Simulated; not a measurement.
Read the following structure.

```
CELL_PARAMETERS angstrom
6.00817 0.00000 0.00000
0.00000 6.00817 0.00000
0.00000 0.00000 6.00817
ATOMIC_POSITIONS crystal
Al 0.00000 0.00000 0.42510
Al 0.50000 0.00000 0.50000
Al 0.00000 0.00000 0.00000
Al 0.00000 0.50000 0.50000
Ru 0.25000 0.25000 0.75000
Ru 0.75000 0.25000 0.75000
Ru 0.25000 0.25000 0.25000
Ru 0.25000 0.75000 0.75000
Al 0.50000 0.50000 0.92510
Al 0.00000 0.50000 0.00000
Al 0.50000 0.50000 0.50000
Al 0.50000 0.00000 0.00000
Ru 0.75000 0.75000 0.25000
Ru 0.25000 0.75000 0.25000
Ru 0.75000 0.75000 0.75000
Ru 0.75000 0.25000 0.25000
```

Question: What crystal do these data define?

Answer: The material is AlRu. It belongs to space group I4mm (No. 107) and has a body-centred tetragonal lattice. The cell comprises 8 formula units: 8 Al, 8 Ru. Taking every contact within bonding distance, one finds Al 8 to 9 (mean 8.5) and Ru 8. Some metal-metal contacts may not be counted.

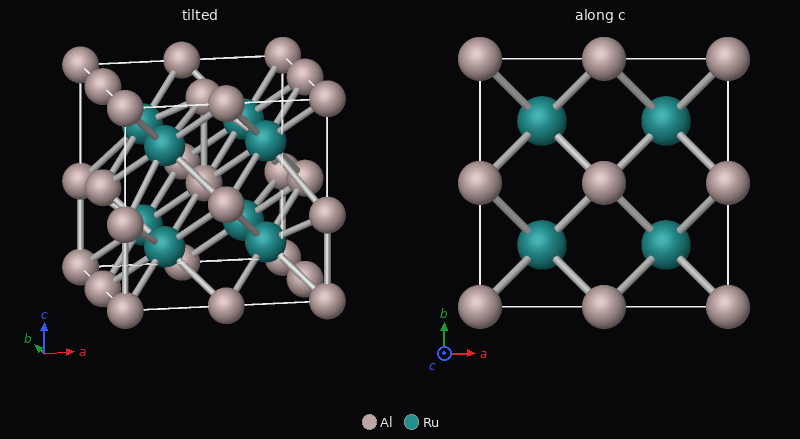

Ball-and-stick representation of a periodic structure, projected slightly off an axis and along the c axis. The edges of the conventional unit cell are marked.

Its origin is a structure as deposited in the Crystallography Open Database. The cell was then strained or its atoms displaced on purpose. The program was used for an electronic-structure calculation on it.

At this level of theory the cell isn't at rest (compressed, at 4 GPa and forces up to 4.0 eV/Å), so its distances can differ from those at equilibrium, the more so the softer the solid.

The PBE single point behind this (8 atoms in its input) took 90 s on one thread of Arm Neoverse V2, with a peak memory of 0.96 GiB. Launch command: `dft run input.yaml --threads 1 --pin off --max-ram 2560MiB --backend cpu --events-out ev --progress --plain --runs-dir out`. The host was shared, so the time is rough. The program was a development build.
